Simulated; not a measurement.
System: TiAl, space group P4/mmm (No. 123).

Structure:
```
CELL_PARAMETERS angstrom
2.79516 0.00000 0.00000
0.00000 2.79516 0.00000
0.00000 0.00000 4.03874
ATOMIC_POSITIONS crystal
Ti 0.00000 0.00000 0.00000
Al 0.50000 0.50000 0.50000
```

How it was computed, with an electronic-structure code: one atom of a crystal moved over a plane, all else fixed, by plane-wave density functional theory with PAW datasets, free energies less that of the undisturbed cell. Level: PBEsol, no spin polarisation.

wave cutoff 420 eV; k mesh 22×22×16; occupations Gaussian; smearing width 0.15 eV; k shift (0, 0, 0) (mesh steps); start relaxed; moved atom 1; direction 1 (0.7071, 0.7071, 0) (Cartesian unit vector); direction 2 (0, 0, 1) (Cartesian unit vector).

What does the calculation give for the map of the energy change over displacement d2 and displacement d1? The grid: displacement d2 −0.3, −0.15, 0, 0.15, 0.3 Å; displacement d1 −0.3, −0.15, 0, 0.15, 0.3 Å.

At the origin the energy is lower than all eight neighbouring grid points, so a minimum lies at or close to the given structure. The energy change is least, 0.0000 eV/cell, at displacement d2 of 0 Å and displacement d1 of 0 Å, and largest, 0.5522 eV/cell, at displacement d2 of −0.3 Å and displacement d1 of −0.3 Å (and at equivalent points).

Energy change (eV/cell); rows displacement d1 (Å), columns displacement d2 (Å):
```
         -0.3   -0.15       0    0.15     0.3
 -0.3  0.5522  0.2936  0.2114  0.2936  0.5522
-0.15  0.3521  0.1245  0.0524  0.1245  0.3521
    0  0.2866  0.0689  0.0000  0.0689  0.2866
 0.15  0.3521  0.1245  0.0524  0.1245  0.3521
  0.3  0.5522  0.2936  0.2114  0.2936  0.5522
```

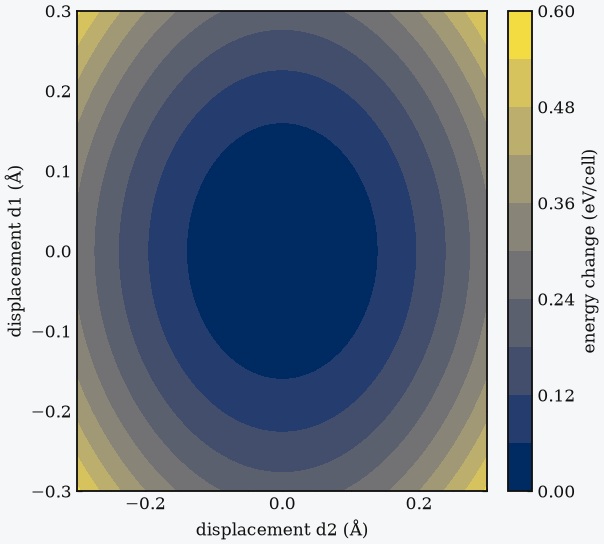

Timing: 9 of the runs behind this (PBEsol single point; inputs of 2 atoms) took 14 to 52 s of wall time each (median 26 s), on 1 to 2 threads of Intel Xeon Platinum 8259CL (Skylake/Cascade Lake) or Intel Xeon Platinum 8375C (Ice Lake). Launch command of the longest: `dft run input.yaml --threads 2 --pin off --max-ram 5120MiB --backend cpu --events-out ev --progress --plain --runs-dir out`. The hosts were shared, so the times are rough. The program was a development build.
